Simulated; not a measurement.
## YbS (space group Fm-3m, No. 225): the states at the Fermi level

Input file:

```yaml
crystal:
  lattice:
    - [0.0, 2.8385, 2.8385]
    - [2.8385, 0.0, 2.8385]
    - [2.8385, 2.8385, 0.0]
  atoms:
    - { symbol: Yb, position: [0.5, 0.5, 0.5], spin: 1.0 }
    - { symbol: S, position: [0.0, 0.0, 0.0] }
basis:
  ecutwfc: 420
kpoints:
  mp_grid: { grid: [12, 12, 12] }
hamiltonian:
  xc: pbe
scf:
  occupations: { method: gaussian, width: 0.05 }
output:
  forces: true
  eigenvalues: true
  eigenstates:
    nscf_kmesh: { grid: [34, 34, 34] }
    top_band: c6
    de_dk: true
    localisation: true
  stress: true
  populations: true
checkpoint:
  write: ck
  compress: false
  write_wavefunctions: false
  write_every: 100000
magnetization:
  spin_polarized: true
```

Launched as:

```sh
dft run input.yaml --threads 1 --pin off --max-ram 3072MiB --backend cpu --events-out ev --progress --plain --runs-dir out
```

Computed with DFT PBE, scalar-relativistic, plane waves, PAW; levels and slopes on a dense k mesh at the converged density. Started with collinear moments, which vanished: the result is non-magnetic and both spins have the same bands. Mesh 34×34×34, interpolated with the band slopes. The geometry was not relaxed.

## 1. The sheets

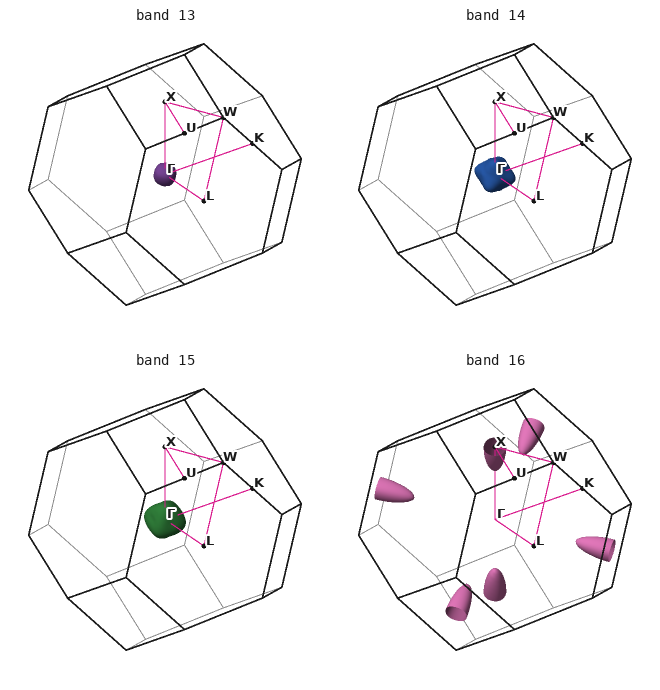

The figure shows the computed Fermi surface of this crystal. Each panel holds one band. The brighter face of a sheet looks towards empty states.

> Summarise the topology of this Fermi surface.

Four bands cross the Fermi level; this is a semimetal: only small electron and hole pockets.

Band 13: one hole pocket centred at Γ (0.09 % of the zone), only 50 meV deep.
Band 14: one hole pocket centred at Γ (0.32 % of the zone), only 50 meV deep.
Band 15: one hole pocket centred at Γ (0.41 % of the zone), only 50 meV deep.
Band 16: three electron pockets centred at X (each 0.27 % of the zone).
A pocket cut by a face of the zone is counted once with the part on the opposite face.
The shape of the surface of band 13, band 14 and band 15 changes its kind within 0.05 eV of this level, so small parts may appear, vanish, join or separate.

## 2. Cuts and bands

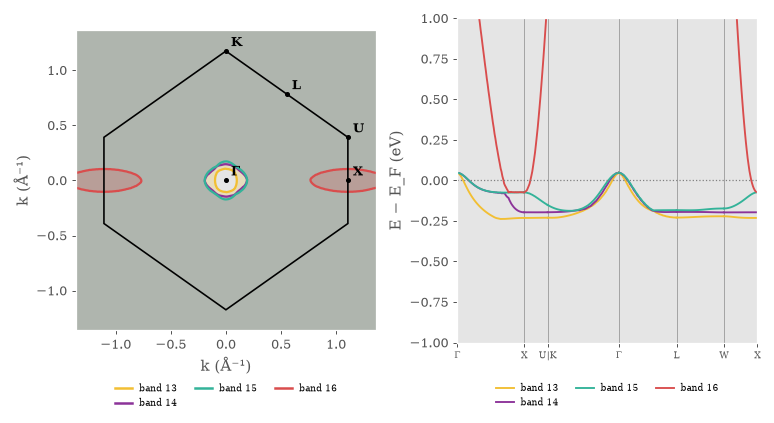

This crystal: cut through the Fermi surface in the plane through Γ, X and L, filled states shaded, and the bands that cross the Fermi level.

> Give each band's level at the labelled points, in eV from the Fermi level.

| band | Γ | X | L |
| --- | --- | --- | --- |
| band 13 | +0.05 | −0.23 | −0.23 |
| band 14 | +0.05 | −0.20 | −0.20 |
| band 15 | +0.05 | −0.07 | −0.18 |
| band 16 | above | −0.07 | above |

Negative values are filled states; "above" and "below" lie outside the plotted window.

## 3. Speeds

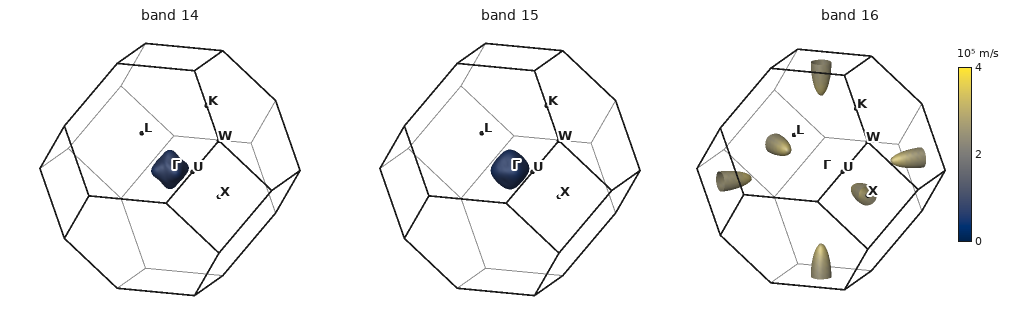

Fermi surface of this crystal (the three sheets of greatest area among four bands), coloured by the Fermi speed.

> How fast are the electrons on each sheet?

Band 14: 0.61 to 0.85 × 10⁵ m/s over most of the sheet, 0.79 × 10⁵ m/s on average over states. Band 15: 0.58 to 0.78 × 10⁵ m/s over most of the sheet, 0.70 × 10⁵ m/s on average over states. Band 16: 2.3 to 3.2 × 10⁵ m/s over most of the sheet, 2.8 × 10⁵ m/s on average over states.

The f electrons are treated as band states by a semilocal functional, which places them too near the Fermi level in most such compounds. Semilocal functionals overstate band overlaps, so a small overlap like this can be a small gap in truth. Spin-orbit coupling is left out; with Yb it can split, shift or remove sheets. Necks and pockets thinner than about two mesh steps aren't resolved, so separate pockets may in truth be joined.

Time for the whole run: 92 s on 1 thread of Arm Neoverse V1 (shared host), peak memory 1.1 GiB.
